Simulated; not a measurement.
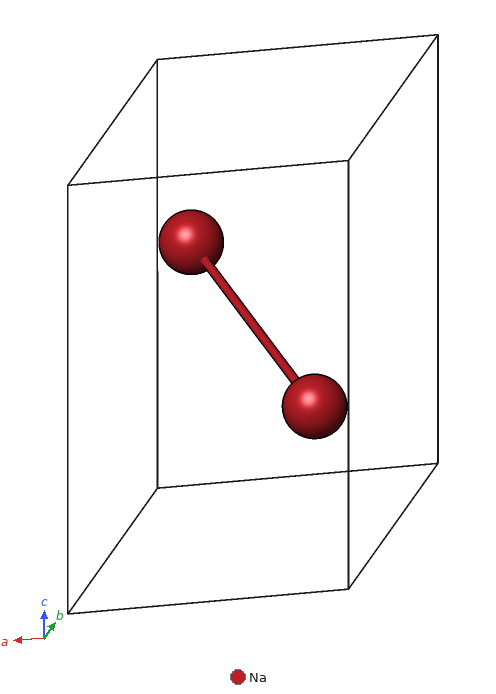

Crystal structure, ball-and-stick style, seen from a general direction. The parallelepiped is the unit cell.

Size of the cell: a = 3.689 Å, b = 3.657 Å, c = 6.269 Å, α = 90.00°, β = 90.00°, γ = 119.14°.

What is the number of atoms per cell?

2 (sodium), counting shared atoms by their share.

What kind of network do the bonds form?

The bonds build a three-dimensional framework.

From which higher-symmetry structure does this one deviate slightly?

Strictly the space group is P2_1/m (No. 11, within 0.01 Å). It is a distorted form of a primitive hexagonal structure, space group P6_3/mmc (No. 194) within 0.25 Å: hexagonal close-packed (Mg type).

Its origin is a structure listed in the Materials Project. The cell was then strained or its atoms displaced on purpose. It went into a calculation with the program.

Time and hardware: the run behind this (2 atoms in its input) took 12 s of wall time on one thread (processor not recorded). The program was a development build.
